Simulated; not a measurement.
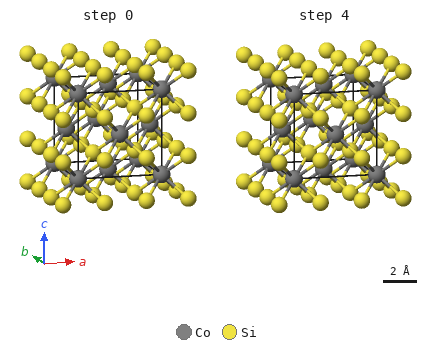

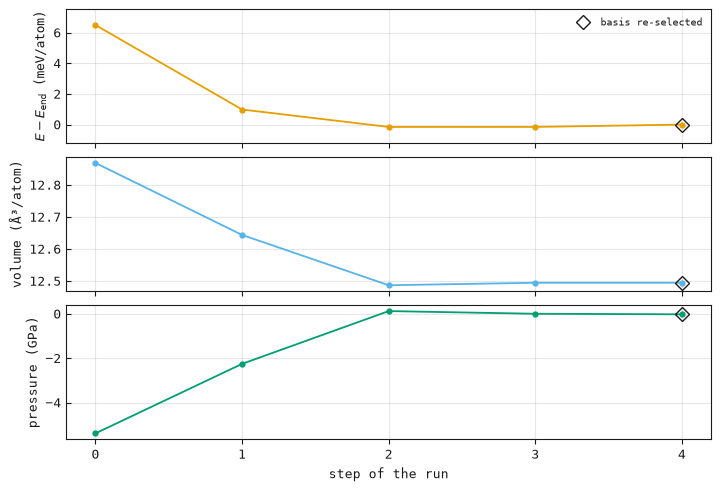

First and last geometry of a relaxation of crystalline CoSi2 (set up in Fm-3m), with the history of the run. The picture is a ball-and-stick view of the conventional cell (4 times the calculation's cell), seen slightly off an axis. Lengths and directions refer to the drawn axes.

All numbers below come from DFT PBEsol, scalar-relativistic, plane waves, PAW.

Input file:
```yaml
crystal:
  lattice:
    - [0.0, 2.6825, 2.6825]
    - [2.6825, 0.0, 2.6825]
    - [2.6825, 2.6825, 0.0]
  atoms:
    - { symbol: Co, position: [0.0, 0.0, 0.0] }
    - { symbol: Si, position: [0.25, 0.25, 0.25] }
    - { symbol: Si, position: [0.75, 0.75, 0.75] }
basis:
  ecutwfc: 420
kpoints:
  mp_grid: { grid: [14, 14, 14] }
hamiltonian:
  xc: pbesol
scf:
  occupations: { method: gaussian, width: 0.1 }
output:
  forces: true
  stress: true
  eigenvalues: true
  write_density: true
  write_potential: true
  elf: true
  volumetric_format: npy
relax:
  adjacent_minimum: "off"
  f_tol: 0.005
  max_steps: 80
  cell: { stress_tol: 0.05 }
```

Command:
```bash
dft run input.yaml --threads 2 --pin off --max-ram 5120MiB --backend cpu --events-out ev --progress --plain --runs-dir out
```

**Read the history and describe the run.**

It converged. No atom moves by more than 0.005 Å relative to the cell. The volume changes by −2.9 %, with a = b = c 5.365 → 5.313 Å (−1.0 %). Among the contacts that change: Co1–Si2 2.323 → 2.300 Å. The space group stays Fm-3m (No. 225). Over 3 accepted moves (4 points after the start) the energy falls by 6.5 meV per atom. All forces vanish by symmetry, so only the cell relaxes. Pressure: −5.39 GPa at the start and −0.02 GPa at the end. The SCF was repeated once at an unchanged geometry on a basis and grid sized afresh for the cell, which shifted the energy by 0.2 meV per atom at most.

```json
{"step": "0", "E − E(0), meV/atom": "0.00", "pressure, GPa": "-5.39", "volume, Å³/atom": "12.869", "note": ""}
{"step": "1", "E − E(0), meV/atom": "-5.51", "pressure, GPa": "-2.26", "volume, Å³/atom": "12.644", "note": ""}
{"step": "2", "E − E(0), meV/atom": "-6.65", "pressure, GPa": "0.12", "volume, Å³/atom": "12.487", "note": ""}
{"step": "3", "E − E(0), meV/atom": "-6.65", "pressure, GPa": "0.00", "volume, Å³/atom": "12.494", "note": ""}
{"step": "4", "E − E(0), meV/atom": "-6.49", "pressure, GPa": "-0.02", "volume, Å³/atom": "12.494", "note": "same geometry, new basis"}
```
